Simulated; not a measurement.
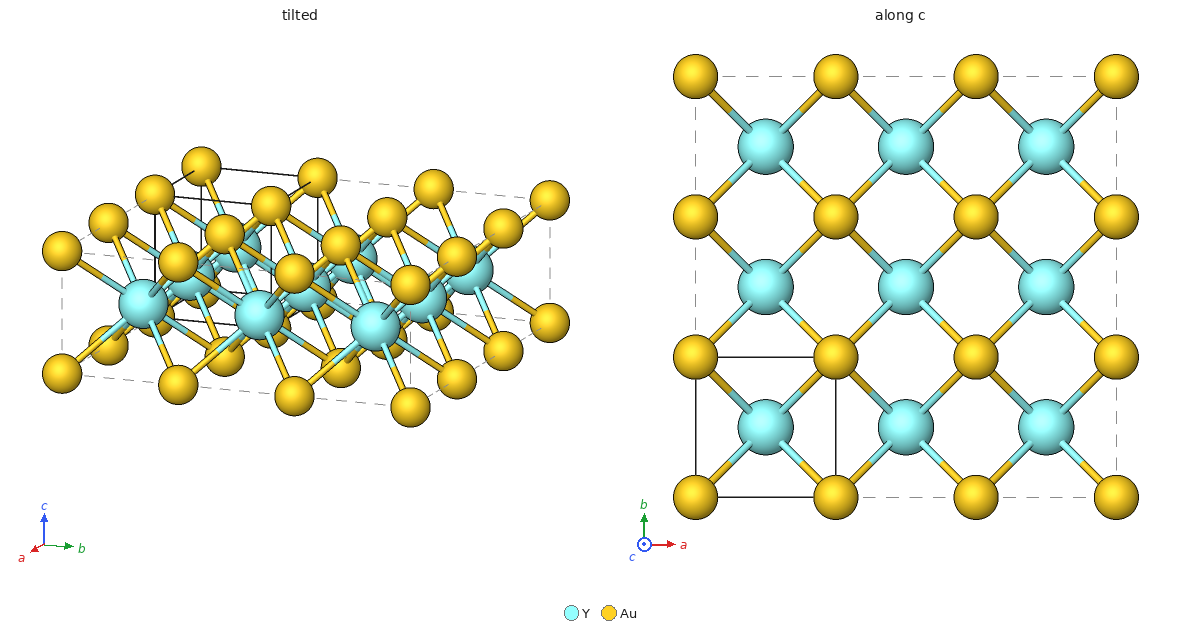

The crystal in a ball-and-stick representation, seen slightly off an axis and along the c axis. A block of 3×3×1 cells is shown, with one unit cell in solid outline.

Describe the crystal.

The compound is YAu. Strictly the space group is P4/mmm (No. 123, within 0.01 Å). It is a distorted form of a primitive cubic structure, space group Pm-3m (No. 221) within 0.25 Å: caesium chloride (CsCl, B2) type. With Z = 1, the cell contains 1 Y, 1 Au. The neighbours of Y are eight Au in a cubic arrangement. The coordination shell of Au holds eight Y in a cubic arrangement. The bonds build a three-dimensional framework.

It goes back to a structure as deposited in the Crystallography Open Database. The cell was then strained or its atoms displaced on purpose. It was run through an electronic-structure code as a DFT input.

At this level of theory the cell isn't at rest (stretched, at -4 GPa), so its distances can differ from those at equilibrium, the more so the softer the solid.

Time and hardware: the run behind this (2 atoms in its input) needed 6 s on one thread of Arm Neoverse V2, with a peak memory of 0.42 GiB. The host was shared, so the time is rough. The program was a development build.
